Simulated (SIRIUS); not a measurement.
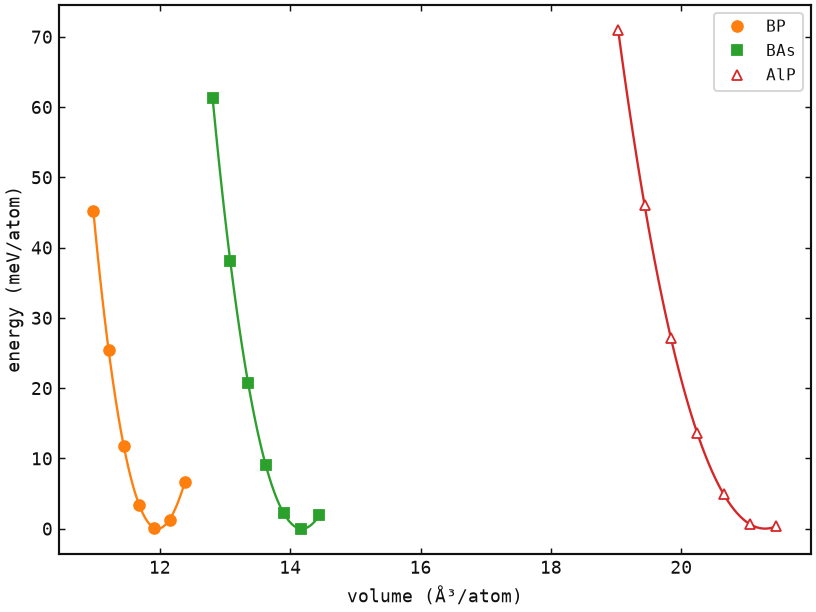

Method: all-electron LAPW DFT, no spin polarisation; energies at scaled volumes of the given cell, shape and fractions fixed, counted from the fit's minimum, third-order Birch-Murnaghan fit (SIRIUS 7.12.0). Level: RPBE.

- occupations: Fermi–Dirac
- smearing width: 0.05 eV
- potentials: all electron FP LAPW

Caption: Energy against volume, with one curve for each compound, for AlP, BAs and BP (all in space group F-43m (No. 216)).

Settings that differ: BP: k mesh 10×10×10; BAs: k mesh 10×10×10; AlP: k mesh 8×8×8.

The fitted equilibrium volumes, smallest first, are BP 11.967, BAs 14.179, AlP 21.286 Å³/atom. The fitted bulk moduli, smallest first, are AlP 78.4, BAs 125.6, BP 154.7 GPa.

Time and hardware: 3 timed runs behind this (RPBE equation of state; inputs of 2 atoms) took 3.4 to 5.4 min of wall time each, on one thread of Arm Neoverse V1 or Arm Neoverse V2. The hosts were shared, so the times are rough.
